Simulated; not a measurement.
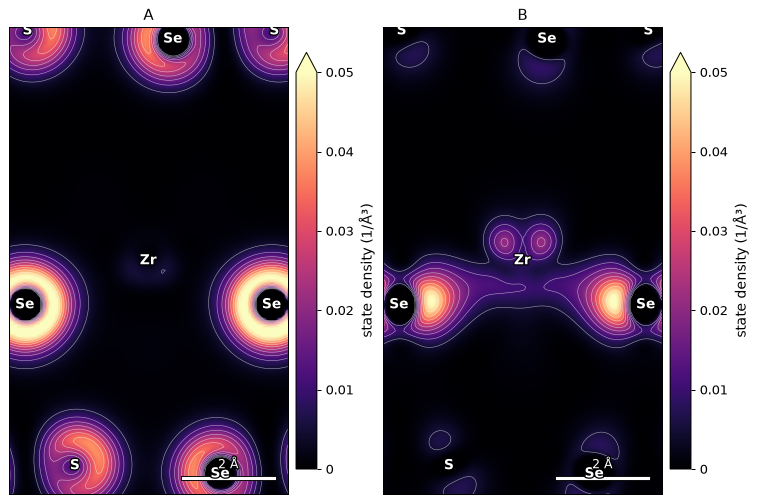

Zr2Se3S3: densities of the states in two energy windows, on the (010) plane of the conventional cell.

Space group Pm. The cell comes from a database of computed structures, not from a measurement.

The calculation used an electronic-structure code, DFT PBE, scalar-relativistic, plane waves, PAW.

In a PAW calculation such maps are meaningful between the atoms, not at the nuclei.

```
Zr Se S
1.0
     5.42199    0.00000    0.00000
     0.00000    3.73122    0.00000
    -1.03984    0.00000    9.55185
Zr Se S
2 3 3
Direct
  0.72257 0.50000 0.34428
  0.27948 0.00000 0.65832
  0.47781 0.00000 0.16818
  0.24111 0.50000 0.44597
  0.76098 0.00000 0.55714
  0.12198 0.50000 0.82173
  0.89157 0.00000 0.18708
  0.50450 0.50000 0.81729
```

The windows, about the valence-band maximum, are −12.9 to −10.6 eV and −0.6 to 0.0 eV. Which panel shows which?

Panel A: −12.9 to −10.6 eV, a separate group of bands, mainly Se 4s (55 %) and S 3s (30 %).
Panel B: −0.6 to 0.0 eV, the top of the valence band, mainly Se 4p (70 %), Zr 4d (20 %) and S 3p (15 %).
The characters are Löwdin shares on a minimal set of atomic orbitals.

Run time: 30 s on 2 threads of Arm Neoverse V2 (shared host), peak memory 0.74 GiB.
